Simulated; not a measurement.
Run report: AlNi3, geometry relaxation (part 3 of 3)

The same run, continued: AlNi3 (interface cell, 16 atoms in the cell); DFT PBE, scalar-relativistic, plane waves, PAW, spin-polarised; cutoff 420 eV, 10×10×3 k-mesh, Gaussian smearing of 0.1 eV, collinear spins. The structure derives from a Materials Project entry. It belongs to a series of runs on one base structure; here: antiphase boundary on (0 0 1), shift by [0.5, 0.5, 0] of the cube.

Geometry of the input (Å; fractional positions):
```
3.5667  0.0000  0.0000
0.0000  3.5667  0.0000
0.0000  0.0000  14.2667
Al 0.0000  0.0000  0.0000
Ni 0.0000  0.5000  0.1250
Ni 0.5000  0.0000  0.1250
Ni 0.5000  0.5000  0.0000
Al 0.0000  0.0000  0.2500
Ni 0.0000  0.5000  0.3750
Ni 0.5000  0.0000  0.3750
Ni 0.5000  0.5000  0.2500
Ni 0.0000  0.0000  0.5000
Ni 0.0000  0.5000  0.6250
Ni 0.5000  0.0000  0.6250
Al 0.5000  0.5000  0.5000
Ni 0.0000  0.0000  0.7500
Ni 0.0000  0.5000  0.8750
Ni 0.5000  0.0000  0.8750
Al 0.5000  0.5000  0.7500
```

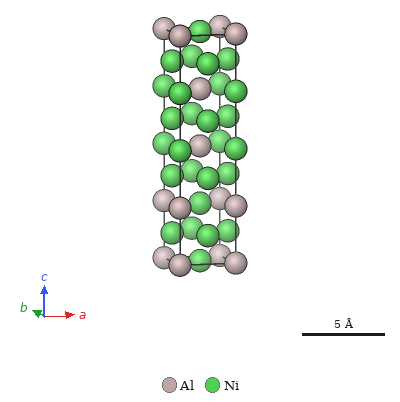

**Figure 1.** The geometry at step 2 of the log (spheres-only view of the cell of the calculation, seen slightly off an axis).

### Log, continued
```
relax step   4: F+E_penalty+E_count = -72233.34051609 eV  Δ(F+E_penalty+E_count) = +5.485e-4 eV  max|allowed force component| = 3.224e-3 eV/Å  Δτ_max = 0.0000 Å  P = +1.811 GPa  Ω = 179.980 Å³  fix = [a, b, alpha, beta, gamma]  reactions: a +2.668, b +2.668 GPa  stress off target by 9.77e-2 GPa on what of the cell is left free  SCF on the basis re-selected at this cell (its energy is not comparable with the rows above)  (9 SCF iters)
basis re-selected at this cell: Δ(F+E_penalty+E_count) = +5.485e-4 eV, ΔP = +0.003 GPa vs the last step (what re-selecting the basis moved, of the pressure what is left beyond the Pulay correction that the steps carried, after the strain that the cell walked since its last selection, with what the two solves' SCF thresholds leave and, on support functions, any second-order correction that the steps lacked; it is no measure of the basis error at this ecutwfc). This SCF's stress stands 9.77e-2 GPa from its target on what of the cell is left free (relax.cell.stress_tol is 1.00e-1 GPa) and its largest allowed force component is 3.22e-3 eV/Å (relax.f_tol is 2.00e-2 eV/Å): within both
SCF converged after 9 iterations
Magnetization: 0.2423 μB (114.1211 up, 113.8789 down)
Absolute magnetization: 0.3191 μB (∫|ρ↑−ρ↓|, with the PAW one-centre terms)
Spin contamination: 0.0020 ħ² per cell (⟨S²⟩ above its minimum at these occupations)
Per-site moments (μB) at R_I (Å): [(-0.001703623747525253, 1.0299760265273712), (0.020730188211723108, 1.0299760265273712), (0.020730188211723413, 1.0299760265273712), (0.020438174603437817, 1.0303736313955507), (-0.0017036237475266307, 1.0299760265273712), (0.0276948215556505, 1.0303736313955505), (0.02769482155565045, 1.0303736313955505), (0.02043817460343917, 1.0303736313955507), (0.020438174603437817, 1.0303736313955505), (0.020730188211723413, 1.0299760265273712), (0.020730188211723108, 1.0299760265273712), (-0.001703623747525249, 1.0299760265273712), (0.02043817460343918, 1.03037363139555), (0.027694821555650454, 1.03037363139555), (0.027694821555650503, 1.03037363139555), (-0.0017036237475266365, 1.0299760265273716)]
Free energy (F): -72233.340516 eV
Harris-Foulkes:  -72233.340516 eV  (|F-HF|=8.73e-11)
Internal energy: -72233.270054 eV  (E = F + TS)
E sigma→0 (E₀):  -72233.305285 eV
Entropy (-TS):   -0.070462 eV (-4.404 meV/atom)
Fermi energy:    15.982367 eV
--- Per-component energies (eV) ---
  E_band       = -3706.667824
  E_kinetic    = 3511.310311
  E_local      = -47954.351615  (includes V_loc(G=0)·N_el)
  E_nonlocal   = 7679.081526
  E_hartree    = 20424.507921
  E_xc         = -1185.989867
  E_vxc        = -1440.549663  (∫ρ·V_xc dr)
  E_paw        = -21443.809171  (= ΣΔE_a)
  E_vpaw       = -6351.180804  (= ΣTr[D̂ρ^β])
  E_aug_tail   = 0.005489  (compensation charges beyond the density's cutoff)
  E_ewald      = -33264.024649
  E_smearing   = -0.070462  (= −TS)
  E_closure    = 0.000000  (closes the sum)
  Σ components = -72233.340516   (vs F -72233.340516, Δ=0.00e0)
--- Forces (eV/Å), atoms counted from 1 ---
  atom   1  Al     0.00000000     0.00000000    -0.00322361
  atom   2  Ni     0.00000000    -0.00000000    -0.00000000
  atom   3  Ni     0.00000000     0.00000000    -0.00000000
  atom   4  Ni    -0.00000000    -0.00000000     0.00221219
  atom   5  Al     0.00000000     0.00000000     0.00322361
  atom   6  Ni    -0.00000000     0.00000000     0.00000000
  atom   7  Ni    -0.00000000     0.00000000     0.00000000
  atom   8  Ni     0.00000000    -0.00000000    -0.00221219
  atom   9  Ni    -0.00000000    -0.00000000     0.00221219
  atom  10  Ni     0.00000000     0.00000000     0.00000000
  atom  11  Ni     0.00000000     0.00000000    -0.00000000
  atom  12  Al     0.00000000     0.00000000    -0.00322361
  atom  13  Ni     0.00000000    -0.00000000    -0.00221219
  atom  14  Ni    -0.00000000     0.00000000    -0.00000000
  atom  15  Ni    -0.00000000     0.00000000    -0.00000000
  atom  16  Al     0.00000000     0.00000000     0.00322361
  max |Σ_I F_I| component: 2.78e-17 eV/Å
--- Stress (GPa, compression-positive) ---
        2.667911      -0.000000       0.000000
       -0.000000       2.667911       0.000000
        0.000000       0.000000       0.097742
  P = ⅓ Tr σ = 1.8112 GPa (18.112 kbar)
--- Band table (eV; the first three rows and the last of 84) ---
  k-point 0 ↑: bands = ["-87.0395", "-87.0394", "-87.0185", "-87.0185", "-86.9859", "-86.9841", "-86.9816", "-86.9796", "-86.9614", "-86.9611", "-86.9468", "-86.9468", "-47.4979", "-47.4965", "-47.4758", "-47.4758", "-47.4737", "-47.4737", "-47.4622", "-47.4622", "-47.4371", "-47.4371", "-47.4228", "-47.4228", "-47.4203", "-47.4203", "-47.4147", "-47.4089", "-47.4012", "-47.4012", "-47.3963", "-47.3963", "-47.3898", "-47.3898", "-47.3708", "-47.3708", "-47.3586", "-47.3586", "-47.3582", "-47.3582", "-47.3323", "-47.3171", "-47.3070", "-47.2962", "-47.2792", "-47.2792", "-47.2792", "-47.2792", "5.8676", "6.6191", "6.6380", "8.3959", "9.2026", "11.1533", "11.3524", "11.8912", "12.0091", "12.0921", "12.3113", "12.3698", "12.5230", "12.7508", "12.7535", "12.7662", "12.7662", "12.7935", "12.8213", "12.8213", "12.8629", "12.8629", "12.8947", "12.9675", "12.9675", "12.9759", "13.1783", "13.4365", "13.8567", "13.8567", "14.2236", "14.2236", "14.2454", "14.3528", "14.4896", "14.5093", "14.6010", "14.6010", "14.6920", "14.7693", "14.7693", "14.8372", "14.8372", "14.8639", "14.9542", "15.0147", "15.0198", "15.0198", "15.0764", "15.1229", "15.3618", "15.3673", "15.3673", "15.3940", "15.4765", "15.4795", "15.5129", "15.5299", "15.5472", "15.6288", "15.7923", "15.9054", "15.9054", "16.0417", "16.0417", "16.1116", "16.1116", "16.6724", "16.6724", "16.8690", "18.4861", "18.4861", "18.5858", "18.5858", "21.4158", "21.4158", "21.5338", "21.5338", "22.3152", "22.3703", "22.3861", "22.4224", "22.6850", "22.8218", "23.0517", "23.3164", "23.6084", "24.5986", "24.9711", "24.9711", "25.2412"]
  k-point 1 ↑: bands = ["-87.0395", "-87.0394", "-87.0185", "-87.0185", "-86.9855", "-86.9847", "-86.9809", "-86.9800", "-86.9613", "-86.9612", "-86.9468", "-86.9468", "-47.4976", "-47.4968", "-47.4753", "-47.4753", "-47.4743", "-47.4743", "-47.4622", "-47.4622", "-47.4349", "-47.4349", "-47.4293", "-47.4293", "-47.4133", "-47.4133", "-47.4133", "-47.4104", "-47.4058", "-47.4058", "-47.3934", "-47.3934", "-47.3907", "-47.3907", "-47.3708", "-47.3708", "-47.3585", "-47.3585", "-47.3583", "-47.3583", "-47.3293", "-47.3224", "-47.3027", "-47.2979", "-47.2792", "-47.2792", "-47.2792", "-47.2792", "5.9536", "6.2094", "7.1967", "7.8769", "9.7809", "10.5932", "11.5964", "11.7717", "12.1206", "12.2004", "12.3455", "12.3668", "12.4497", "12.5266", "12.7744", "12.7744", "12.7745", "12.7975", "12.7975", "12.8336", "12.8976", "12.8976", "12.9453", "12.9453", "13.0512", "13.0623", "13.1407", "13.3229", "13.9246", "13.9246", "14.0936", "14.0936", "14.2856", "14.3836", "14.3864", "14.5383", "14.6011", "14.6684", "14.6703", "14.6703", "14.7386", "14.7386", "14.9245", "14.9245", "15.0134", "15.0134", "15.0667", "15.0743", "15.0991", "15.2750", "15.3373", "15.3627", "15.4202", "15.4202", "15.4950", "15.5061", "15.5363", "15.5443", "15.6605", "15.6605", "15.6915", "15.7655", "15.7671", "16.0417", "16.0417", "16.1116", "16.1116", "16.5010", "17.0452", "17.0452", "17.7298", "17.7298", "19.4334", "19.4334", "20.4123", "20.4123", "22.3247", "22.3488", "22.4030", "22.4174", "22.6152", "22.6152", "22.8328", "22.8334", "23.2093", "23.4722", "23.6109", "23.8244", "23.8244", "24.6459", "25.1091"]
  k-point 2 ↑: bands = ["-87.0389", "-87.0389", "-87.0190", "-87.0190", "-86.9856", "-86.9839", "-86.9816", "-86.9797", "-86.9612", "-86.9610", "-86.9472", "-86.9472", "-47.4975", "-47.4967", "-47.4738", "-47.4731", "-47.4723", "-47.4717", "-47.4650", "-47.4647", "-47.4363", "-47.4335", "-47.4249", "-47.4212", "-47.4211", "-47.4208", "-47.4109", "-47.4078", "-47.4009", "-47.4007", "-47.3961", "-47.3950", "-47.3898", "-47.3897", "-47.3710", "-47.3689", "-47.3642", "-47.3615", "-47.3604", "-47.3600", "-47.3310", "-47.3198", "-47.3062", "-47.2969", "-47.2806", "-47.2806", "-47.2793", "-47.2784", "5.9896", "6.7359", "6.7558", "8.4927", "9.3122", "11.2199", "11.4263", "11.9409", "12.0089", "12.1092", "12.2832", "12.3793", "12.5753", "12.6771", "12.7293", "12.7305", "12.7771", "12.7900", "12.8361", "12.8603", "12.8691", "12.8772", "12.8794", "12.8867", "12.9904", "13.0697", "13.2196", "13.4759", "13.8079", "13.8240", "14.0069", "14.1973", "14.2855", "14.3391", "14.4002", "14.4630", "14.4762", "14.5613", "14.5977", "14.6022", "14.7193", "14.7931", "14.8110", "14.8836", "14.9328", "15.0089", "15.0304", "15.0699", "15.1831", "15.1899", "15.2156", "15.3127", "15.3373", "15.3976", "15.4654", "15.4789", "15.4817", "15.5084", "15.5855", "15.6477", "15.7473", "15.7801", "15.9050", "15.9898", "15.9992", "16.0031", "16.0268", "16.2124", "17.1531", "17.1984", "17.9218", "18.0386", "18.7018", "18.7867", "20.2263", "20.6161", "21.5246", "21.7189", "22.4703", "22.5501", "22.5838", "22.8744", "22.9449", "23.4134", "23.6816", "23.7062", "24.0392", "24.1046", "24.4587", "25.0680", "25.0827"]
  k-point 41 ↓: bands = ["-86.9929", "-86.9929", "-86.9929", "-86.9929", "-86.9555", "-86.9555", "-86.9555", "-86.9555", "-86.9299", "-86.9299", "-86.9299", "-86.9299", "-47.4743", "-47.4743", "-47.4727", "-47.4727", "-47.4446", "-47.4446", "-47.4421", "-47.4421", "-47.4291", "-47.4291", "-47.4126", "-47.4126", "-47.4040", "-47.4040", "-47.3806", "-47.3806", "-47.3712", "-47.3712", "-47.3616", "-47.3616", "-47.3297", "-47.3297", "-47.3271", "-47.3271", "-47.3183", "-47.3183", "-47.3183", "-47.3183", "-47.3178", "-47.3178", "-47.2878", "-47.2878", "-47.2526", "-47.2526", "-47.2189", "-47.2189", "10.2585", "10.2585", "10.2808", "10.2808", "10.9830", "10.9830", "11.1623", "11.1623", "11.7311", "11.7311", "11.9696", "11.9696", "12.1412", "12.1412", "12.3518", "12.3518", "13.0535", "13.0535", "13.3351", "13.3351", "13.4847", "13.4847", "13.5451", "13.5451", "13.5568", "13.5568", "13.6777", "13.6777", "13.9299", "13.9299", "13.9703", "13.9703", "13.9929", "13.9929", "14.1111", "14.1111", "14.1682", "14.1682", "14.2522", "14.2522", "14.3515", "14.3515", "14.5083", "14.5083", "14.7793", "14.7793", "14.7985", "14.7985", "14.8220", "14.8220", "14.9271", "14.9271", "15.0136", "15.0136", "15.0348", "15.0348", "15.0935", "15.0935", "15.1302", "15.1302", "15.3994", "15.3994", "15.4119", "15.4119", "15.4705", "15.4705", "15.7822", "15.7822", "15.9675", "15.9675", "16.2502", "16.2502", "16.7712", "16.7712", "16.8918", "16.8918", "19.8656", "19.8656", "20.1401", "20.1401", "20.5440", "20.5440", "20.5748", "20.5748", "22.3560", "22.3560", "22.6855", "22.6855", "23.4949", "23.4949", "24.0838"]
--- Relaxed structure (3 steps of the walk, 3 accepted, 1 SCFs on fresh bases) ---
  F+E_penalty+E_count = -72233.34051609 eV   max|allowed force component| = 3.224e-3 eV/Å   (the final SCF, on the basis selected at the relaxed cell)
  cell:  # Å, volume = 179.9805 Å³
    - [3.5666788375, -5.655361097160423e-133, 0.0]
    - [-5.655361097160423e-133, 3.5666788375, 0.0]
    - [0.0, 0.0, 14.148074097755265]
  atoms:
    - { symbol: Al, position: [-6.624492287645728e-37, 2.6695715189020097e-37, 0.0014746076493227457] }
    - { symbol: Ni, position: [7.085899710665828e-37, 0.5, 0.125] }
    - { symbol: Ni, position: [0.5, 1.6149259805703514e-37, 0.125] }
    - { symbol: Ni, position: [0.5, 0.5, -0.001377289736680697] }
    - { symbol: Al, position: [2.8673175573391955e-37, 1.6149259805703514e-37, 0.24852539235067725] }
    - { symbol: Ni, position: [-2.405910134319095e-37, 0.5, 0.375] }
    - { symbol: Ni, position: [0.5, 1.6149259805703514e-37, 0.375] }
    - { symbol: Ni, position: [0.5, 0.5, 0.25137728973668066] }
    - { symbol: Ni, position: [-2.405910134319095e-37, 5.602804422386933e-38, 0.4986227102633193] }
    - { symbol: Ni, position: [2.3960228323972357e-36, 0.5, 0.625] }
    - { symbol: Ni, position: [0.5, 5.602804422386933e-38, 0.625] }
    - { symbol: Al, position: [0.5, 0.5, 0.5014746076493227] }
    - { symbol: Ni, position: [-1.351264595987437e-37, -2.076333403590452e-37, 0.7513772897366807] }
    - { symbol: Ni, position: [-2.24441753626206e-36, 0.5, 0.875] }
    - { symbol: Ni, position: [0.5, -6.8222383260829135e-37, 0.875] }
    - { symbol: Al, position: [0.5, 0.5, 0.7485253923506774] }
--- Löwdin populations: 16 sites ---
  site symbol       q [e]    m [muB]
     0     Al      3.5837    -0.0048
     1     Ni     17.6143     0.0207
     2     Ni     17.6143     0.0207
     3     Ni     17.6262     0.0203
     4     Al      3.5837    -0.0048
     5     Ni     17.6257     0.0271
     6     Ni     17.6257     0.0271
     7     Ni     17.6262     0.0203
     8     Ni     17.6262     0.0203
     9     Ni     17.6143     0.0207
    10     Ni     17.6143     0.0207
    11     Al      3.5837    -0.0048
    12     Ni     17.6262     0.0203
    13     Ni     17.6257     0.0271
    14     Ni     17.6257     0.0271
    15     Al      3.5837    -0.0048
  spilling = 0.009650 (of n_electrons = 228.000000)
```

### Trajectory as extended XYZ (Å, eV, eV/Å), 4 frames, from step=1 to step=4
```
16
Lattice="3.5667 0.0000 0.0000 0.0000 3.5667 0.0000 0.0000 0.0000 14.2667" Properties=species:S:1:pos:R:3:forces:R:3 step=1 energy=-72233.31766 pressure_GPa=0.28
Al    0.0000    0.0000    0.0000    0.0000   0.0000   0.1738
Ni    0.0000    1.7833    1.7833    0.0000   0.0000   0.0000
Ni    1.7833    0.0000    1.7833    0.0000   0.0000   0.0000
Ni    1.7833    1.7833    0.0000    0.0000   0.0000  -0.1675
Al    0.0000    0.0000    3.5667    0.0000   0.0000  -0.1738
Ni    0.0000    1.7833    5.3500    0.0000   0.0000   0.0000
Ni    1.7833    0.0000    5.3500    0.0000   0.0000   0.0000
Ni    1.7833    1.7833    3.5667    0.0000   0.0000   0.1675
Ni    0.0000    0.0000    7.1334    0.0000   0.0000  -0.1675
Ni    0.0000    1.7833    8.9167    0.0000   0.0000   0.0000
Ni    1.7833    0.0000    8.9167    0.0000   0.0000   0.0000
Al    1.7833    1.7833    7.1334    0.0000   0.0000   0.1738
Ni    0.0000    0.0000   10.7000    0.0000   0.0000   0.1675
Ni    0.0000    1.7833   12.4834    0.0000   0.0000   0.0000
Ni    1.7833    0.0000   12.4834    0.0000   0.0000   0.0000
Al    1.7833    1.7833   10.7000    0.0000   0.0000  -0.1738
16
Lattice="3.5667 0.0000 0.0000 0.0000 3.5667 0.0000 0.0000 0.0000 14.2160" Properties=species:S:1:pos:R:3:forces:R:3 step=2 energy=-72233.33127 pressure_GPa=0.92
Al    0.0000    0.0000    0.0063    0.0000   0.0000   0.1224
Ni    0.0000    1.7833    1.7770    0.0000   0.0000   0.0000
Ni    1.7833    0.0000    1.7770    0.0000   0.0000   0.0000
Ni    1.7833    1.7833   -0.0060    0.0000   0.0000  -0.1169
Al    0.0000    0.0000    3.5477    0.0000   0.0000  -0.1224
Ni    0.0000    1.7833    5.3310    0.0000   0.0000   0.0000
Ni    1.7833    0.0000    5.3310    0.0000   0.0000   0.0000
Ni    1.7833    1.7833    3.5600    0.0000   0.0000   0.1169
Ni    0.0000    0.0000    7.1020    0.0000   0.0000  -0.1169
Ni    0.0000    1.7833    8.8850    0.0000   0.0000   0.0000
Ni    1.7833    0.0000    8.8850    0.0000   0.0000   0.0000
Al    1.7833    1.7833    7.1143    0.0000   0.0000   0.1224
Ni    0.0000    0.0000   10.6680    0.0000   0.0000   0.1169
Ni    0.0000    1.7833   12.4390    0.0000   0.0000   0.0000
Ni    1.7833    0.0000   12.4390    0.0000   0.0000   0.0000
Al    1.7833    1.7833   10.6558    0.0000   0.0000  -0.1224
16
Lattice="3.5667 0.0000 0.0000 0.0000 3.5667 0.0000 0.0000 0.0000 14.1481" Properties=species:S:1:pos:R:3:forces:R:3 step=3 energy=-72233.34107 pressure_GPa=1.81
Al    0.0000    0.0000    0.0209    0.0000   0.0000  -0.0031
Ni    0.0000    1.7833    1.7685    0.0000   0.0000   0.0000
Ni    1.7833    0.0000    1.7685    0.0000   0.0000   0.0000
Ni    1.7833    1.7833   -0.0195    0.0000   0.0000   0.0023
Al    0.0000    0.0000    3.5162    0.0000   0.0000   0.0031
Ni    0.0000    1.7833    5.3055    0.0000   0.0000   0.0000
Ni    1.7833    0.0000    5.3055    0.0000   0.0000   0.0000
Ni    1.7833    1.7833    3.5565    0.0000   0.0000  -0.0023
Ni    0.0000    0.0000    7.0546    0.0000   0.0000   0.0023
Ni    0.0000    1.7833    8.8425    0.0000   0.0000   0.0000
Ni    1.7833    0.0000    8.8425    0.0000   0.0000   0.0000
Al    1.7833    1.7833    7.0949    0.0000   0.0000  -0.0031
Ni    0.0000    0.0000   10.6305    0.0000   0.0000  -0.0023
Ni    0.0000    1.7833   12.3796    0.0000   0.0000   0.0000
Ni    1.7833    0.0000   12.3796    0.0000   0.0000   0.0000
Al    1.7833    1.7833   10.5902    0.0000   0.0000   0.0031
16
Lattice="3.5667 0.0000 0.0000 0.0000 3.5667 0.0000 0.0000 0.0000 14.1481" Properties=species:S:1:pos:R:3:forces:R:3 step=4 energy=-72233.34052 pressure_GPa=1.81
Al    0.0000    0.0000    0.0209    0.0000   0.0000  -0.0032
Ni    0.0000    1.7833    1.7685    0.0000   0.0000   0.0000
Ni    1.7833    0.0000    1.7685    0.0000   0.0000   0.0000
Ni    1.7833    1.7833   -0.0195    0.0000   0.0000   0.0022
Al    0.0000    0.0000    3.5162    0.0000   0.0000   0.0032
Ni    0.0000    1.7833    5.3055    0.0000   0.0000   0.0000
Ni    1.7833    0.0000    5.3055    0.0000   0.0000   0.0000
Ni    1.7833    1.7833    3.5565    0.0000   0.0000  -0.0022
Ni    0.0000    0.0000    7.0546    0.0000   0.0000   0.0022
Ni    0.0000    1.7833    8.8425    0.0000   0.0000   0.0000
Ni    1.7833    0.0000    8.8425    0.0000   0.0000   0.0000
Al    1.7833    1.7833    7.0949    0.0000   0.0000  -0.0032
Ni    0.0000    0.0000   10.6305    0.0000   0.0000  -0.0022
Ni    0.0000    1.7833   12.3796    0.0000   0.0000   0.0000
Ni    1.7833    0.0000   12.3796    0.0000   0.0000   0.0000
Al    1.7833    1.7833   10.5902    0.0000   0.0000   0.0032
```

### Summary

- outcome: converged
- electrons treated: 228
- free energy: −72233.3405 eV
- Fermi energy: 15.982 eV
- gap on the k-point mesh: none (metallic)
- net moment of the cell: 0.24 μB
- integrated absolute moment: 0.32 μB
- final volume: 179.98 Å³
- largest force (length of the vector) at the end: 0.003 eV/Å
- hardware: 4 threads of Arm Neoverse V1, 24 GiB of memory available, shared host
- wall time: 6.5 min (CPU time 26 min)
- peak memory: 1.8 GiB

The program warns: starting moments were lost or changed.
